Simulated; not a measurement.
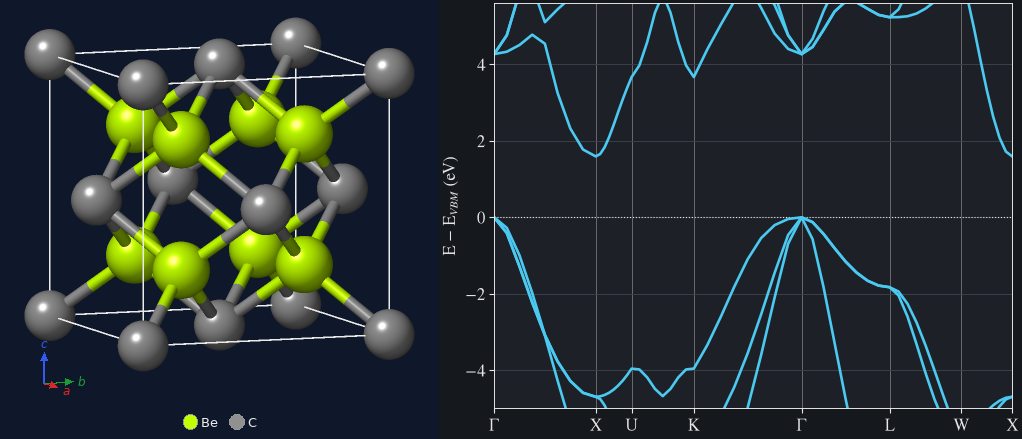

Band structure, beside the structure. Energies are counted from the top of the valence band. The path runs straight from each named point to the next.

System: Be₂C, space group Fm-3m (No. 225), 3 atoms in the cell, a database entry, rescaled.

```cif
data_structure
_symmetry_space_group_name_H-M 'Fm-3m'
_symmetry_Int_Tables_number 225
_cell_length_a 4.3091
_cell_length_b 4.3091
_cell_length_c 4.3091
_cell_angle_alpha 90.000
_cell_angle_beta 90.000
_cell_angle_gamma 90.000
_cell_volume 80.02
loop_
_atom_site_label
_atom_site_type_symbol
_atom_site_symmetry_multiplicity
_atom_site_Wyckoff_symbol
_atom_site_fract_x
_atom_site_fract_y
_atom_site_fract_z
_atom_site_occupancy
Be1 Be 8 c 0.25000 0.75000 0.75000 1
C1 C 4 a 0.00000 0.00000 0.00000 1
```

Level of theory: DFT with BLYP, PAW plane waves, no spin polarisation, 10×10×10 k mesh, 420 eV cutoff.

Is there a gap? Give its size, its kind and where the band edges lie.

Answer. The material is gapped. The gap along this path is 1.59 eV and indirect, from the valence-band top at Γ to the conduction-band bottom at X; the smallest direct gap is 4.27 eV, at Γ.

What are the direct gaps at X, L and Γ?

Answer. The direct gaps are 6.29 eV at X, 7.06 eV at L and 4.27 eV at Γ.

The cell is at 5 GPa in this functional.

Time and hardware: the run behind this (3 atoms in its input, 3 SCF iterations) took 17 s of wall time on 2 threads (processor not recorded). The program was a development build.
